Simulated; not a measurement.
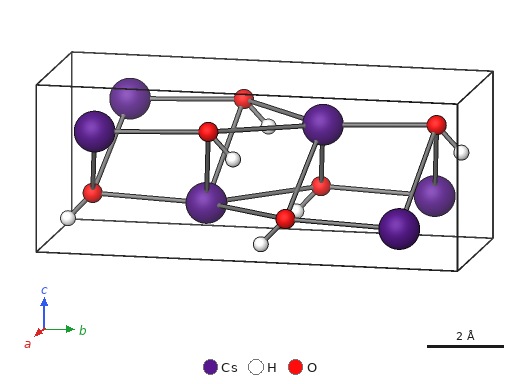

Ball-and-stick drawing of the structure, looking slightly off an axis. The conventional unit cell is drawn as a box.

The box has a = 4.322 Å, b = 11.383 Å, c = 4.504 Å, α = 90.00°, β = 90.00°, γ = 90.00°.

A stick is drawn for Cs–O up to 3.88 Å, H–O up to 1.27 Å (cut-off distances).

### What composition does the cell have?

CsHO. The cell holds 4 Cs, 4 H, 4 O, counting shared atoms by their share.

### What are the crystal system and the lattice centring?

Base-centred orthorhombic.

### Which of the 230 space groups is it?

Cmc2_1 (No. 36), with Cs on 4a, H on 4a and O on 4a.

### What does the coordination shell of H look like?

Each H has one O at about 1.0 Å.

### How far does the bonding extend?

With all bonds counted the structure is a three-dimensional framework. Leaving out the bonds to Cs, what remains is separate HO groups.

Its origin is a structure based on an entry of the Materials Project. Earlier steps of the study may have refined or changed the cell and positions. It was the input of a calculation with the program.

Run time: the PBE+D3(BJ) single point behind this (6 atoms in its input) took 2.2 s of wall time on 2 threads of Arm Neoverse V2, with a peak memory of 0.35 GiB. Command: `dft run input.yaml --threads 2 --pin off --max-ram 5120MiB --backend cpu --events-out ev --progress --plain --runs-dir out`. The host was shared with other jobs. The program was a development build.
